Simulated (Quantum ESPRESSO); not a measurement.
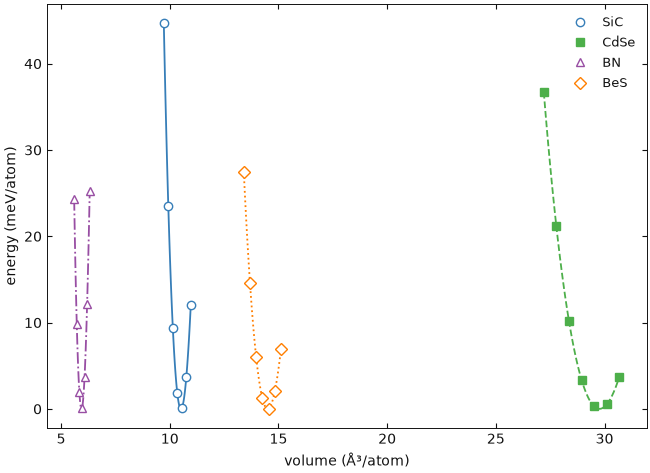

Figure. Energy against volume, with one curve for each compound, for BN, BeS, CdSe and SiC (all in space group F-43m (No. 216)).

Settings that differ: SiC: density cutoff 5990 eV, wave cutoff 748 eV, k mesh 10×10×10; CdSe: density cutoff 6530 eV, wave cutoff 816 eV, k mesh 8×8×8; BN: density cutoff 6530 eV, wave cutoff 816 eV, k mesh 13×13×13; BeS: density cutoff 5990 eV, wave cutoff 748 eV, k mesh 9×9×9.

The fitted equilibrium volumes, smallest first, are BN 5.939, SiC 10.514, BeS 14.506, CdSe 29.767 Å³/atom. The fitted bulk moduli, smallest first, are CdSe 45.0, BeS 92.9, SiC 212.9, BN 371.5 GPa.

Method: plane-wave DFT, no spin polarisation; energies at scaled volumes of the given cell, shape and fractions fixed, counted from the fit's minimum, third-order Birch-Murnaghan fit (Quantum ESPRESSO 7.5). Level: PBE.

- occupations: Fermi–Dirac
- smearing width: 0.05 eV
- potentials: SSSP 1.3 efficiency PBE

One of the inputs:
```
&CONTROL
  calculation = 'scf'
  prefix = 'pwscf'
  outdir = './tmp'
  pseudo_dir = './pseudo'
  tprnfor = .true.
  tstress = .true.
  disk_io = 'nowf'
/
&SYSTEM
  ibrav = 0
  nat = 2
  ntyp = 2
  ecutwfc = 60
  ecutrho = 480
  nbnd = 9
  occupations = 'smearing'
  smearing = 'fd'
  degauss = 0.00367493
/
&ELECTRONS
  conv_thr = 4d-10
  electron_maxstep = 120
  mixing_beta = 0.5
/
ATOMIC_SPECIES
N     14.0070 N.pbe-n-radius_5.UPF
B     10.8100 b_pbe_v1.4.uspp.F.UPF
CELL_PARAMETERS angstrom
   0.0000000000    1.8130010000    1.8130010000
   1.8130010000    0.0000000000    1.8130010000
   1.8130010000    1.8130010000    0.0000000000
ATOMIC_POSITIONS crystal
N      0.2500000000    0.2500000000    0.2500000000
B      0.0000000000    0.0000000000    0.0000000000
K_POINTS automatic
13 13 13 0 0 0
```

Command:
```bash
OMP_NUM_THREADS=1 pw.x -in pw.in > pw.out
```

Cost: 4 timed runs behind this (PBE equation of state; inputs of 2 atoms) took 38 s to 6.9 min of wall time each, on one thread of various Arm Neoverse and Intel Xeon processors. The hosts were shared, so the times are rough.
